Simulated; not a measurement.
Run report: GaP, single-point calculation (part 2 of 2)

The same run, continued: GaP (slab, 24 atoms in the cell); DFT PBE+D3(BJ), scalar-relativistic, plane waves, PAW, no spin polarisation; cutoff 420 eV, 3×3×1 k-mesh, Gaussian smearing of 0.05 eV. The structure derives from an entry of the Crystallography Open Database. It belongs to a series of runs on one base structure; here: the slab at its places in the relaxed adsorbed structure.

Geometry of the input (Å; fractional positions):
```
7.7016  0.0000  0.0000
-3.8508  6.6698  0.0000
0.0000  0.0000  26.4835
P  0.5000  0.0000  0.3021
P  0.5000  0.5000  0.3021
P  0.0000  0.0000  0.3021
P  0.0000  0.5000  0.3021
Ga 0.1667  0.8333  0.3318
Ga 0.1667  0.3333  0.3318
Ga 0.6667  0.8333  0.3318
Ga 0.6667  0.3333  0.3318
P  0.6667  0.8333  0.4208
P  0.6667  0.3333  0.4208
P  0.1667  0.8333  0.4208
P  0.1667  0.3333  0.4208
Ga 0.3342  0.6662  0.4499
Ga 0.3339  0.1678  0.4500
Ga 0.8322  0.6665  0.4495
Ga 0.8332  0.1664  0.4482
P  0.8057  0.6540  0.5415
P  0.8329  0.1658  0.5418
P  0.3468  0.6522  0.5425
P  0.3479  0.1946  0.5437
Ga 0.5058  0.5058  0.6030
Ga 0.4841  -0.0092  0.5525
Ga 0.0067  0.5159  0.5564
Ga 0.0078  -0.0079  0.5524
```

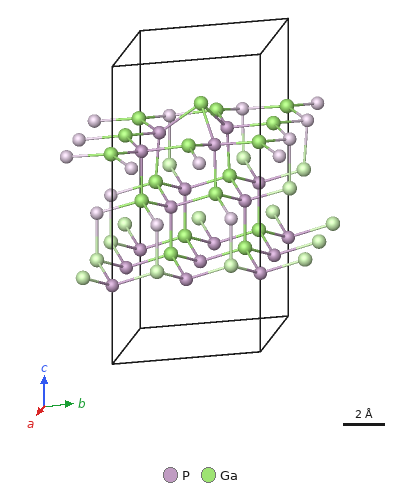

Figure 1. The structure (ball-and-stick view of the cell of the calculation, with the vacuum cut short, seen slightly off an axis; neighbours outside the cell are drawn fainter).

Output, continued
```
  k-point 0: bands = ["-16.3086", "-16.2636", "-16.2434", "-16.2391", "-16.1845", "-16.1821", "-16.1663", "-16.1632", "-16.1535", "-16.1515", "-16.1283", "-16.1218", "-16.1088", "-16.0962", "-16.0458", "-15.5650", "-15.5624", "-15.5571", "-15.5119", "-15.4723", "-15.4639", "-15.4631", "-15.4488", "-15.4448", "-15.4277", "-15.4241", "-15.4186", "-15.4108", "-15.4078", "-15.3784", "-15.3653", "-15.3620", "-15.3495", "-15.3463", "-15.3328", "-14.9720", "-14.9703", "-14.9282", "-14.9253", "-14.8982", "-14.6759", "-14.6546", "-14.6529", "-14.6526", "-14.6041", "-14.6014", "-14.5975", "-14.5671", "-14.5663", "-14.5493", "-14.5461", "-14.5446", "-14.5122", "-14.5104", "-14.5071", "-14.4943", "-14.4932", "-14.4715", "-14.4680", "-14.4664", "-13.2258", "-12.3125", "-11.4056", "-11.3794", "-11.3627", "-11.0115", "-10.8468", "-10.8370", "-10.7750", "-9.4690", "-9.4379", "-9.4344", "-7.9253", "-7.8980", "-7.3765", "-7.3127", "-7.2902", "-7.2656", "-6.4589", "-6.3977", "-6.3924", "-6.3181", "-4.3636", "-3.8551", "-3.7524", "-3.7079", "-3.6278", "-3.4655", "-3.4282", "-3.2500", "-3.1212", "-3.1141", "-2.8363", "-2.7238", "-2.7160", "-2.0468", "-2.0111", "-1.9978", "-1.6048", "-1.6036", "-1.5977", "-1.4267", "-1.4246", "-1.0163", "-0.9074", "-0.8964", "-0.6827", "-0.2494", "-0.2494", "-0.0322", "0.0496", "0.1747", "0.4133", "0.4692", "0.6986", "1.1800", "1.3865", "1.4567", "1.4714", "1.8339", "1.9955", "2.0044", "2.0550", "2.2432", "2.6693", "2.8359", "2.8643", "3.2099", "3.2171", "3.2542", "3.6068", "3.6105"]
  k-point 1: bands = ["-16.3021", "-16.2617", "-16.2502", "-16.2257", "-16.1862", "-16.1815", "-16.1674", "-16.1642", "-16.1538", "-16.1525", "-16.1302", "-16.1232", "-16.1027", "-16.1013", "-16.0539", "-15.5574", "-15.5564", "-15.5528", "-15.5055", "-15.4790", "-15.4650", "-15.4616", "-15.4461", "-15.4449", "-15.4294", "-15.4269", "-15.4191", "-15.4135", "-15.4115", "-15.3744", "-15.3672", "-15.3577", "-15.3530", "-15.3525", "-15.3407", "-14.9723", "-14.9704", "-14.9282", "-14.9253", "-14.8981", "-14.6659", "-14.6538", "-14.6455", "-14.6454", "-14.6038", "-14.6034", "-14.5965", "-14.5794", "-14.5600", "-14.5527", "-14.5504", "-14.5477", "-14.5078", "-14.5055", "-14.5033", "-14.4983", "-14.4889", "-14.4784", "-14.4745", "-14.4743", "-12.9299", "-12.1198", "-12.0084", "-11.4807", "-11.4372", "-11.2878", "-10.8209", "-10.8054", "-10.7206", "-9.9717", "-9.4574", "-9.4410", "-7.6660", "-7.3779", "-7.0768", "-7.0328", "-6.9047", "-6.4325", "-6.2004", "-6.0501", "-6.0265", "-5.1993", "-4.6713", "-4.5949", "-4.3610", "-4.1259", "-3.9146", "-3.8784", "-3.7093", "-3.6219", "-3.4850", "-3.2867", "-3.2709", "-2.9178", "-2.9065", "-2.8307", "-2.5852", "-2.4488", "-2.4361", "-2.3573", "-2.0455", "-1.8186", "-1.5767", "-1.3301", "-0.8544", "-0.7491", "-0.7110", "-0.6711", "-0.6401", "0.2970", "0.3826", "0.7694", "0.8838", "1.3023", "1.6873", "1.7344", "1.9885", "2.1357", "2.2280", "2.3388", "2.5768", "2.7285", "3.0066", "3.2061", "3.3200", "3.3612", "3.4254", "3.4330", "3.6287", "3.7108", "3.7577", "3.9201"]
  k-point 2: bands = ["-16.2985", "-16.2721", "-16.2408", "-16.2268", "-16.1870", "-16.1813", "-16.1709", "-16.1617", "-16.1535", "-16.1494", "-16.1341", "-16.1227", "-16.1095", "-16.0958", "-16.0527", "-15.5593", "-15.5557", "-15.5521", "-15.5049", "-15.4781", "-15.4649", "-15.4608", "-15.4508", "-15.4407", "-15.4310", "-15.4291", "-15.4177", "-15.4141", "-15.4105", "-15.3734", "-15.3645", "-15.3610", "-15.3565", "-15.3503", "-15.3396", "-14.9722", "-14.9705", "-14.9282", "-14.9253", "-14.8981", "-14.6663", "-14.6526", "-14.6466", "-14.6451", "-14.6054", "-14.6013", "-14.5969", "-14.5789", "-14.5612", "-14.5532", "-14.5493", "-14.5477", "-14.5081", "-14.5068", "-14.5017", "-14.4969", "-14.4904", "-14.4790", "-14.4753", "-14.4728", "-12.9303", "-12.1111", "-12.0133", "-11.4658", "-11.4575", "-11.2864", "-10.8303", "-10.7980", "-10.7208", "-9.9714", "-9.4596", "-9.4390", "-7.6437", "-7.4008", "-7.0626", "-7.0528", "-6.8991", "-6.3969", "-6.2274", "-6.0525", "-6.0251", "-5.2002", "-4.6600", "-4.5885", "-4.3705", "-4.1476", "-3.9060", "-3.8757", "-3.6730", "-3.6565", "-3.4936", "-3.2796", "-3.2683", "-2.9209", "-2.9143", "-2.8260", "-2.5669", "-2.4598", "-2.4515", "-2.3569", "-2.0420", "-1.8194", "-1.5832", "-1.3302", "-0.8631", "-0.7442", "-0.7115", "-0.6713", "-0.6394", "0.2717", "0.4106", "0.7896", "0.8760", "1.3154", "1.6868", "1.7464", "1.9891", "2.1381", "2.2377", "2.3296", "2.5826", "2.7061", "3.0084", "3.1798", "3.3243", "3.3900", "3.4151", "3.4573", "3.6215", "3.6915", "3.7439", "3.9112"]
  k-point 4: bands = ["-16.2978", "-16.2730", "-16.2410", "-16.2256", "-16.1862", "-16.1839", "-16.1705", "-16.1608", "-16.1537", "-16.1488", "-16.1343", "-16.1240", "-16.1090", "-16.0955", "-16.0525", "-15.5592", "-15.5553", "-15.5523", "-15.5051", "-15.4780", "-15.4663", "-15.4600", "-15.4503", "-15.4410", "-15.4303", "-15.4288", "-15.4182", "-15.4137", "-15.4109", "-15.3737", "-15.3655", "-15.3597", "-15.3559", "-15.3506", "-15.3399", "-14.9721", "-14.9706", "-14.9282", "-14.9253", "-14.8981", "-14.6663", "-14.6528", "-14.6465", "-14.6451", "-14.6053", "-14.6015", "-14.5968", "-14.5790", "-14.5610", "-14.5531", "-14.5493", "-14.5478", "-14.5080", "-14.5067", "-14.5019", "-14.4972", "-14.4901", "-14.4789", "-14.4753", "-14.4730", "-12.9290", "-12.1143", "-12.0148", "-11.4711", "-11.4489", "-11.2863", "-10.8294", "-10.7981", "-10.7209", "-9.9714", "-9.4588", "-9.4397", "-7.6394", "-7.4054", "-7.0668", "-7.0520", "-6.8973", "-6.3977", "-6.2263", "-6.0529", "-6.0246", "-5.1994", "-4.6578", "-4.5933", "-4.3728", "-4.1408", "-3.9091", "-3.8751", "-3.6836", "-3.6499", "-3.4899", "-3.2744", "-3.2658", "-2.9218", "-2.9143", "-2.8265", "-2.5702", "-2.4630", "-2.4497", "-2.3575", "-2.0422", "-1.8211", "-1.5840", "-1.3303", "-0.8640", "-0.7432", "-0.7111", "-0.6713", "-0.6387", "0.2722", "0.4079", "0.7942", "0.8741", "1.3130", "1.6925", "1.7506", "1.9869", "2.1403", "2.2335", "2.3342", "2.5759", "2.7091", "3.0023", "3.1891", "3.3235", "3.3874", "3.4117", "3.4565", "3.6193", "3.6937", "3.7556", "3.9123"]
```

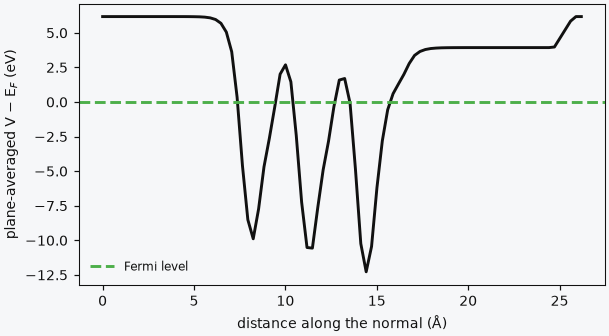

Figure 2. Plane average of the electrostatic potential energy of an electron across the cell, from the Fermi level. The vacuum level lies 3.94 eV above the Fermi level on the upper side and 6.18 eV on the lower.

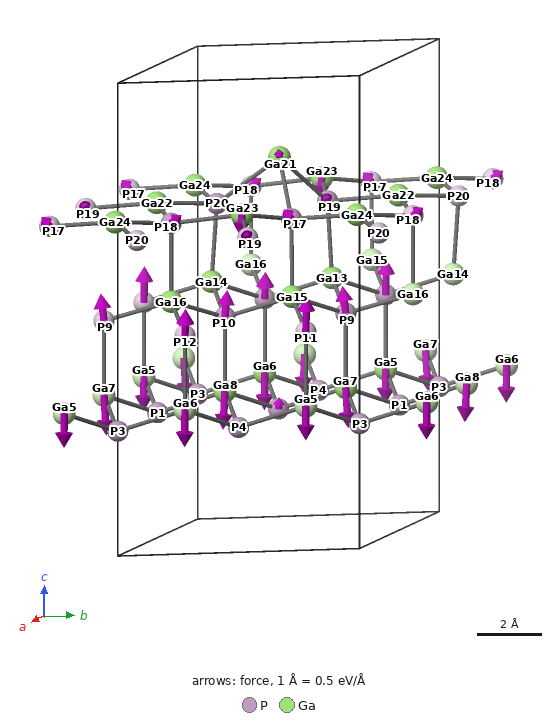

Figure 3. Forces on the atoms as pink arrows (ball-and-stick view of the cell of the calculation, with the vacuum cut short, seen slightly off an axis; neighbours outside the cell are drawn fainter; atoms are numbered from 1 in the order of the input); the smallest are left out. The largest act on Ga7 (0.64 eV/Å); Ga6, Ga8 (0.60 eV/Å); P11 (0.58 eV/Å); Ga5 (0.54 eV/Å), among others. The geometry is not a stationary point of this energy.

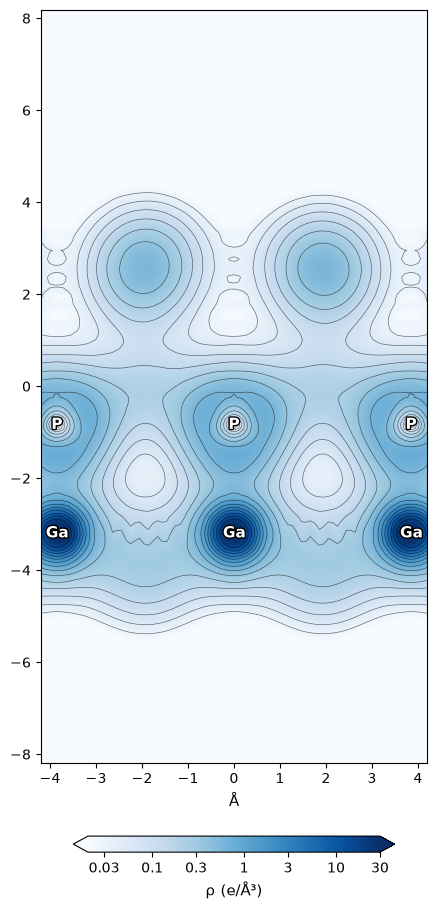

Figure 4. Valence electron density on the (100) plane of the calculation cell, a cut from vacuum to vacuum. The section cuts through Ga and P sites. Ga–P (2.36 Å): ρ is about 0.49 e/Å³ halfway. The density dies away to nearly zero in the vacuum. The fields are those of the smooth PAW valence density.

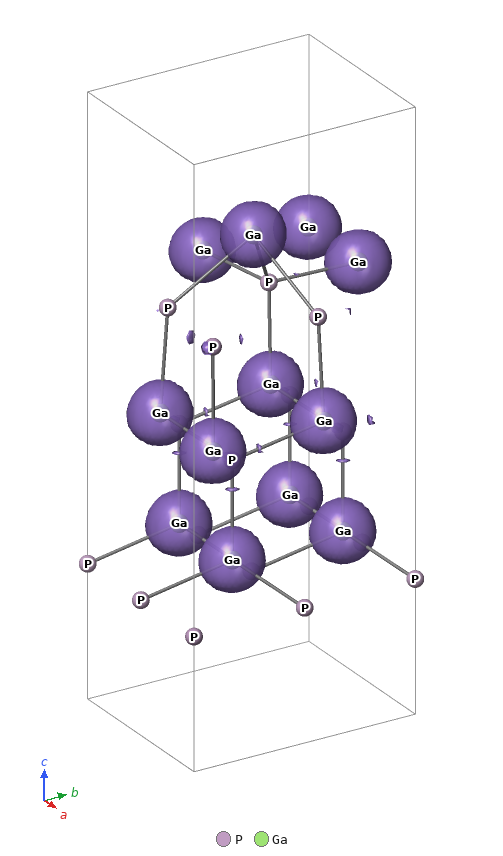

Figure 5. Isosurface of the valence charge density (pseudo) at 0.8 e/Å³ (purple), seen slightly off an axis. Sticks mark near contacts. At this value the density breaks into separate islands; it holds about 50 % of the electrons treated as valence (semicore included). It is pinched off along the Ga–P (2.29 Å), Ga–P (2.34 Å), Ga–P (2.44 Å) and Ga–P (2.49 Å) contacts. On the grid the lowest density along these lines, outside the cores, is 0.6 e/Å³ (Ga–P, 2.29 Å), 0.55 e/Å³ (Ga–P, 2.34 Å), 0.44 e/Å³ (Ga–P, 2.44 Å) and 0.41 e/Å³ (Ga–P, 2.49 Å).

Run time: the PBE+D3(BJ) single point behind this (24 atoms in its input) took 26 s on 4 threads of Intel Xeon Platinum 8488C (Sapphire Rapids), with a peak memory of 3.3 GiB. Launch command: `dft run input.yaml --threads 4 --pin off --max-ram 12288MiB --backend cpu --events-out ev --progress --plain --runs-dir out`. The host was shared, so the time is rough. The program was a development build.
